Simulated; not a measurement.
## Band-structure calculation of ScAg

- system: ScAg (Pm-3m, 2 atoms in the cell)
- method: DFT, PBEsol, all-electron LAPW, scalar-relativistic, no spin polarisation

The structure derives from an entry of the Crystallography Open Database. Its volume is 0.60 times that of the source entry. It belongs to a series of runs on one base structure; here: volume scaled by 0.6, LAPW.

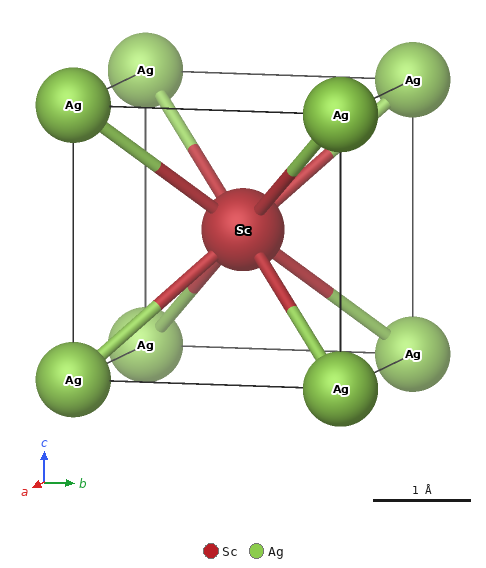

The structure as given in the input (ball-and-stick view of the cell of the calculation, seen slightly off an axis).

### Key numbers

| quantity | value |
| --- | --- |
| outcome | converged |
| space group (tolerance 0.01 Å) | Pm-3m (221) |
| electrons in bands | 48 |
| free energy | −165355.9437 eV |
| Fermi energy | 26.050 eV |
| pressure | 125.55 GPa |
| electronic character | metal |
| largest force (length of the vector) | under 0.001 eV/Å |
| hardware | 1 thread of Intel Xeon (Sapphire Rapids), 64 GiB of memory available, shared host |
| wall time | 13 s |
| peak memory | 0.41 GiB |

### Remarks

The cell is under a pressure of 126 GPa at this level, so it is not at its volume of zero pressure.

### Input file
```yaml
crystal:
  lattice:
    - [2.877792254, 0.0, 0.0]
    - [0.0, 2.877792254, 0.0]
    - [0.0, 0.0, 2.877792254]
  atoms:
    - { symbol: Sc, position: [0.5, 0.5, 0.5] }
    - { symbol: Ag, position: [0.0, 0.0, 0.0] }
kpoints:
  mp_grid: { grid: [11, 11, 11] }
  band_path:
    path:
      - [0.0, 0.0, 0.0]
      - [0.0, 0.5, 0.0]
      - [0.5, 0.5, 0.0]
      - [0.0, 0.0, 0.0]
      - [0.5, 0.5, 0.5]
      - [0.0, 0.5, 0.0]
      - [0.5, 0.5, 0.5]
      - [0.5, 0.5, 0.0]
    npoints: 6
scf:
  occupations: { method: fermi_dirac, width: 0.05 }
hamiltonian:
  xc: pbesol
  pseudopotentials: { kind: all_electron, lapw: { basis_error: 0.001 } }
output:
  forces: true
  stress: true
  eigenvalues: true
  populations: true
```

Launch command:
```bash
dft run input.yaml --threads 1 --pin off --max-ram 2048MiB --backend cpu --events-out ev --progress --plain --runs-dir out
```

### Log
```
Sc: projections on atomic orbitals take those of the free atom 1s2 2s2 2p6 3s2 3p6 3d1 4s2, of charge +0.00 (hamiltonian.pseudopotentials.projection_atoms)
Ag: projections on atomic orbitals take those of the free atom 1s2 2s2 2p6 3s2 3p6 3d10 4s2 4p6 4d10 5s1, of charge +0.00 (hamiltonian.pseudopotentials.projection_atoms)
LAPW: plane waves up to 9.036 Å⁻¹, error target 1.0e-3 eV per atom; small_component_spin mean_spin; Sc in spheres of 1.203 Å, 19 of its electrons in bands, Dirac shells []; Ag in spheres of 1.289 Å, 29 of its electrons in bands, Dirac shells [] (how accurate: hamiltonian.pseudopotentials.lapw.basis_error, Limitations)
Engine: dft, x86_64-unknown-linux-gnu
Pseudopotentials: kind: all_electron
Pseudopotential: Sc, LAPW, valence charge 19, lapw/all_electron/scalar/gaussian/Sc, Koelling and Harmon's equation, gaussian nucleus
Pseudopotential: Ag, LAPW, valence charge 29, lapw/all_electron/scalar/gaussian/Ag, Koelling and Harmon's equation, gaussian nucleus
Functional definition: PBEsol
  exchange = pbesol_x
  correlation = pbesol_c
Crystal: 2 atoms, lattice volume = 23.833 Å³
Basis set: ecut = 311.0612305628263 eV, 305 PW (Γ), exchange–correlation at level 2
Bands: 29, of which v1, the nominal top of the filled ones, is band 24 counted from 1 (23 counted from 0)
Symmetry: 48 space group operations
Space group: Pm-3m (ITA 221), of the structure as read, at distance tolerance 2.9e-5 Å
k-points: 56 of 1331
Non-local potential: Sc, projectors of the file, none
Non-local potential: Ag, projectors of the file, none
Initial density: superposition of atomic densities (chi_scale 0.1, normalization cell, long waves kept (reshape's long-wave potential 0.00 eV rms))
Initial wavefunctions: plane waves of lowest kinetic energy (no species holds an atomic orbital)
Functional: x = pbesol(κ = 0.804, μ = 0.12345679012345678), c = pbesol(β = 0.046)
iter 1 solved again at ethr=4.96e-3 eV; its pass at ethr=1.00e-1 eV (dr2=2.38e0 eV) is discarded
SCF iter   1: F=—  HF=-165358.047155 eV  |F-HF|=—  |Δ(HF+E_count)|=         —  Δρ=8.67e-2  dr2=2.38e0  ethr=4.96e-3  ⟨swp⟩=2.0  Hψ=10438  notcnv=0
preconditioner: auto → none  [metal: Δε(μ)=0.050 eV  Ē_g=15.104 eV  σ=0.050 eV  W_gap=0.24  n_scr=6 (ndim 8)  ℏωp=34.0 eV  f_vac=0.000  D(μ)=2.47/eV (n_scr^D=26)  sad-step TF]
SCF iter   2: F=—  HF=-165357.061163 eV  |F-HF|=—  |Δ(HF+E_count)|=   9.86e-1  Δρ=3.44e-2  dr2=3.88e-1  ethr=4.96e-3  ⟨swp⟩=2.8  Hψ=4668  notcnv=0
iter 3 solved again at ethr=3.73e-5 eV; its pass at ethr=8.08e-4 eV (dr2=1.79e-2 eV) is discarded
SCF iter   3: F=—  HF=-165355.976036 eV  |F-HF|=—  |Δ(HF+E_count)|=    1.09e0  Δρ=9.69e-3  dr2=1.79e-2  ethr=3.73e-5  ⟨swp⟩=2.0  Hψ=8434  notcnv=0
SCF iter   4: F=—  HF=-165355.948453 eV  |F-HF|=—  |Δ(HF+E_count)|=         —  Δρ=4.57e-3  dr2=6.42e-3  ethr=3.72e-5  ⟨swp⟩=2.7  Hψ=5140  notcnv=0
the basis was enlarged: its passes take 116.0 KiB over the memory plan, 1 of 1 planned eigensolver slots
SCF iter   5: F=—  HF=-165355.944138 eV  |F-HF|=—  |Δ(HF+E_count)|=   4.32e-3  Δρ=1.69e-3  dr2=6.84e-4  ethr=1.34e-5  ⟨swp⟩=2.0  Hψ=4831  notcnv=0
SCF iter   6: F=—  HF=-165355.943653 eV  |F-HF|=—  |Δ(HF+E_count)|=   4.85e-4  Δρ=1.31e-4  dr2=3.64e-6  ethr=1.43e-6  ⟨swp⟩=2.0  Hψ=4831  notcnv=0
SCF iter   7: F=—  HF=-165355.943652 eV  |F-HF|=—  |Δ(HF+E_count)|=   1.33e-6  Δρ=3.62e-5  dr2=4.61e-7  ethr=7.59e-9  ⟨swp⟩=2.0  Hψ=4830  notcnv=0
SCF iter   8: F=-165355.943651 eV  HF=-165355.943651 eV  |F-HF|=7.14e-8  |Δ(HF+E_count)|=   1.78e-7  Δρ=9.63e-6  dr2=3.46e-8  ethr=9.61e-10  ⟨swp⟩=2.0  Hψ=4830  notcnv=0
SCF 1 converged in 8 iterations: F = -165355.943651 eV  dr2 = 3.46e-8
NSCF: frozen V_eff on 43 k-points
SCF converged after 8 iterations
Free energy (F): -165355.943651 eV
Harris-Foulkes:  -165355.943651 eV  (|F-HF|=7.14e-8)
Internal energy: -165355.931788 eV  (E = F + TS)
E sigma→0 (E₀):  -165355.937720 eV
Entropy (-TS):   -0.011863 eV (-5.931 meV/atom)
Fermi energy:    26.049871 eV
--- Per-component energies (eV) ---
  E_band       = -6426.686005
  E_kinetic    = 172167.042760
  E_xc         = -5047.292497
  E_electrostatic = -332475.682051  (all electrons and nuclei)
  E_smearing   = -0.011863  (= −TS)
  E_closure    = 0.000000  (closes the sum)
  E_atoms      = -165350.916443  (free atoms, spherical and without spin; not in F)
  Σ components = -165355.943651   (vs F -165355.943651, Δ=0.00e0)
  Basis errors (estimates in eV, not in F): energy 2.1e-4 per atom: plane waves 1.7e-4 (8.8e-5 summed), levels above the bands 1.1e-80, relativity 2.1e-8, radial functions 3.8e-5, core shells 1.6e-7; eigenvalues (radial functions only) 1.9e-6; not estimated: angular momenta, meshes, grids; target (lapw.basis_error) 1.0e-3; muffin-tin radii Sc 1.203 Å, Ag 1.289 Å
--- Forces (eV/Å), atoms counted from 1 ---
  atom   1  Sc    -0.00000000     0.00000000     0.00000000
  atom   2  Ag    -0.00000000     0.00000000     0.00000000
  max |Σ_I F_I| component: 1.66e-29 eV/Å
--- Stress (GPa, compression-positive) ---
      125.552724       0.000000       0.000000
        0.000000     125.552724       0.000000
        0.000000       0.000000     125.552724
  P = ⅓ Tr σ = 125.5527 GPa (1255.527 kbar)
--- Band table (eV; the first three rows and the last of 56) ---
  k-point 0: bands = ["-440.2697", "-354.5240", "-354.5240", "-354.5240", "-331.6999", "-331.6999", "-331.6999", "-331.6893", "-331.6893", "-68.3942", "-31.8695", "-31.8695", "-31.8695", "-22.5895", "-1.1136", "-1.1136", "-1.1136", "16.7508", "16.7508", "16.9282", "19.4559", "19.4559", "19.4559", "26.8735", "26.8735", "30.8416", "30.8416", "30.8416", "35.6658"]
  k-point 1: bands = ["-440.2697", "-354.5240", "-354.5240", "-354.5240", "-331.6999", "-331.6999", "-331.6999", "-331.6893", "-331.6893", "-68.3936", "-31.8785", "-31.8687", "-31.8687", "-22.5782", "-1.1935", "-1.1117", "-1.1117", "16.8086", "16.8937", "17.1483", "19.4299", "19.4299", "19.4805", "26.7326", "26.9263", "30.3549", "30.3549", "30.7719", "35.0693"]
  k-point 2: bands = ["-440.2697", "-354.5240", "-354.5240", "-354.5240", "-331.6999", "-331.6999", "-331.6999", "-331.6893", "-331.6893", "-68.3922", "-31.9026", "-31.8667", "-31.8667", "-22.5477", "-1.4031", "-1.1068", "-1.1068", "16.9702", "17.2642", "17.8032", "19.3632", "19.3632", "19.5477", "26.3519", "26.9875", "29.3860", "29.3860", "30.5854", "33.7743"]
  k-point 55: bands = ["-440.2697", "-354.5240", "-354.5240", "-354.5240", "-331.6999", "-331.6999", "-331.6999", "-331.6893", "-331.6893", "-68.3748", "-31.9465", "-31.9462", "-31.9462", "-22.2787", "-1.8115", "-1.8115", "-1.8054", "18.3684", "18.4544", "18.4544", "20.5792", "20.5792", "23.2008", "23.5540", "23.5540", "31.5004", "31.5004", "33.4666", "35.6438"]
--- Löwdin populations: 2 sites ---
  site symbol       q [e]
     0     Sc     21.3617
     1     Ag     46.4511
  spilling = 0.002753 (of n_electrons = 68.000000)
```

### File populations.tsv
```
# site	symbol	l	j	q
# orbitals = lowdin
# n_electrons = 68.000000
# spilling = 0.002753
# projection_atom_Sc: 1s2 2s2 2p6 3s2 3p6 3d1 4s2
# projection_atom_Ag: 1s2 2s2 2p6 3s2 3p6 3d10 4s2 4p6 4d10 5s1
0	Sc	0_1S	-	1.999956
0	Sc	0_2S	-	1.997350
0	Sc	0_3S	-	1.937620
0	Sc	0_4S	-	0.836144
0	Sc	1_2P	-	5.999965
0	Sc	1_3P	-	5.976583
0	Sc	2_3D	-	2.614108
1	Ag	0_1S	-	1.999993
1	Ag	0_2S	-	1.999723
1	Ag	0_3S	-	1.995628
1	Ag	0_4S	-	1.938596
1	Ag	0_5S	-	0.973349
1	Ag	1_2P	-	5.999999
1	Ag	1_3P	-	5.999887
1	Ag	1_4P	-	5.986958
1	Ag	2_3D	-	9.999986
1	Ag	2_4D	-	9.556955
```

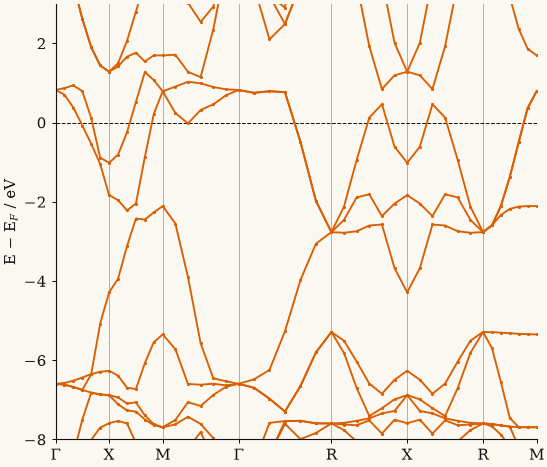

Band structure along Γ–X–M–Γ–R–X–R–M, with energies from the Fermi level. Bands cross the Fermi level: a metal at this level of theory.
